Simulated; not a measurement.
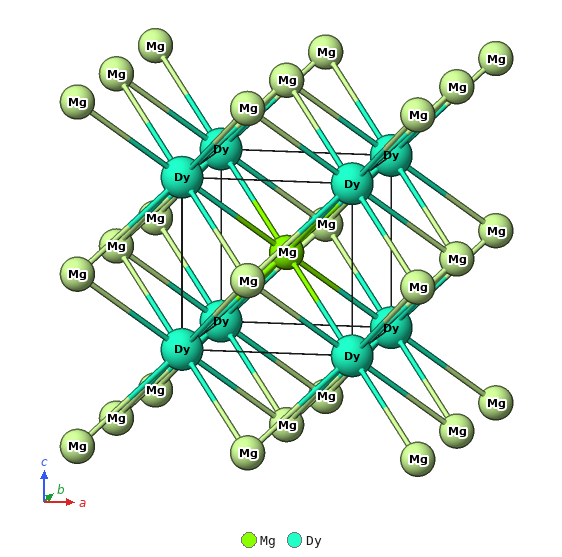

We look at a ball-and-stick model of the crystal slightly off an axis. The lines enclose the conventional unit cell; boundary atoms appear with their images. Neighbours across the faces are drawn wherever a bond reaches them, in fainter colours.

Find the formula by counting the atoms in the cell.

DyMg. The cell holds 1 Dy, 1 Mg, counting shared atoms by their share.

What lattice type does the structure have?

Primitive cubic.

Space group?

Pm-3m (No. 221), with Mg on 1b and Dy on 1a.

This is a structure as deposited in the Crystallography Open Database, scaled to 101.1 % of the listed volume, not relaxed. The program was used for an electronic-structure calculation on it.

Run time: the run behind this (4 atoms in its input) needed 9.6 min on one thread (processor not recorded). The program was a development build.
